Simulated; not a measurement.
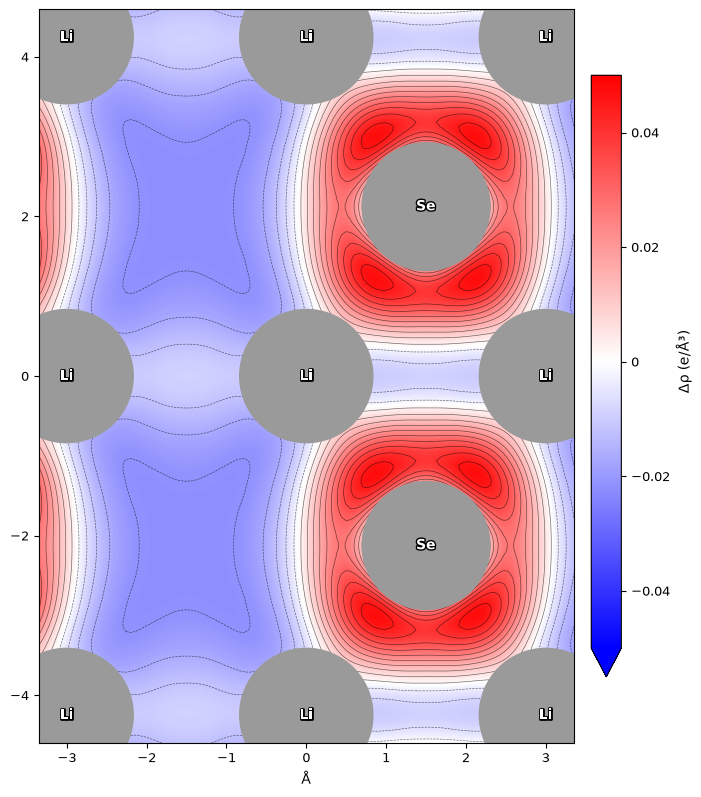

The picture shows: Li₂Se. Density of the crystal less the sum of free-atom densities: a map on the (110) plane of the conventional cell, with grey discs over the atomic cores. Cores are masked to 0.8 Å (Li) and 0.8 Å (Se).

Space group Fm-3m.

Computed with DFT PBE, scalar-relativistic, plane waves, PAW.

In a PAW calculation such maps are meaningful between the atoms, not at the nuclei.

```
Li Se
1.0
     6.00500    0.00000    0.00000
     0.00000    6.00500    0.00000
     0.00000    0.00000    6.00500
Li Se
8 4
Direct
  0.25000 0.25000 0.25000
  0.75000 0.75000 0.25000
  0.75000 0.25000 0.75000
  0.25000 0.75000 0.75000
  0.75000 0.25000 0.25000
  0.25000 0.75000 0.25000
  0.25000 0.25000 0.75000
  0.75000 0.75000 0.75000
  0.00000 0.00000 0.00000
  0.50000 0.50000 0.00000
  0.50000 0.00000 0.50000
  0.00000 0.50000 0.50000
```

Q: Describe the bonding charge.

A: Li–Se (2.60 Å): Δρ is +0.04 e/Å³ at the midpoint. Li–Li (3.00 Å): Δρ is −0.009 e/Å³ at the midpoint. Over the whole cell, outside the masked cores, the largest gain, 0.05 e/Å³, lies 1.2 Å from a selenium nucleus and 1.4 Å from a lithium one, and the largest loss, 0.02 e/Å³, lies 2.2 Å from a lithium nucleus and 2.8 Å from a selenium one. In all about 0.14 e an atom is rearranged against the free atoms. Bader charges: Li +0.86 and Se −1.72 e.

Run time: 16 s on 1 thread of Arm Neoverse V2, with other jobs on the host, peak memory 0.31 GiB.
